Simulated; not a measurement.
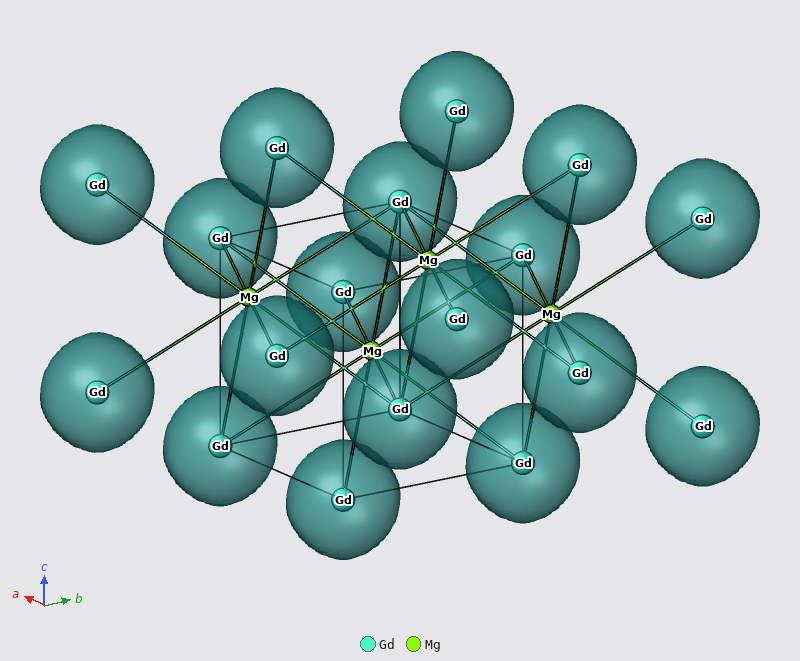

Figure 1: GdMg. Isosurface of the spin density at +0.1 e/Å³ (teal), seen at an oblique angle. Sticks mark near contacts.

Space group Pm-3m; spin-polarised.

The calculation used DFT, PBEsol, PAW with the program's default frozen-core files, scalar-relativistic.

In a PAW calculation such maps are meaningful between the atoms, not at the nuclei.

```
Gd Mg
1.0
     3.82400    0.00000    0.00000
     0.00000    3.82400    0.00000
     0.00000    0.00000    3.82400
Gd Mg
1 1
Direct
  0.00000 0.00000 0.00000
  0.50000 0.50000 0.50000
```

> Which atoms carry the moments, and with what signs?

The largest spin moments sit on Gd: +7.2 μB in one cell of 2 atoms, with smaller moments on other sites: Mg (up to +0.05 μB): parallel main moments, as the calculation's own cell holds one site of this kind. The cell of the calculation (2 atoms) carries 7.6 μB of net spin moment.

Run time: the run behind this (2 atoms in its input) took 6.7 s on 2 threads of Arm Neoverse V1, with a peak memory of 0.44 GiB. The host was shared, and the program was a development build.
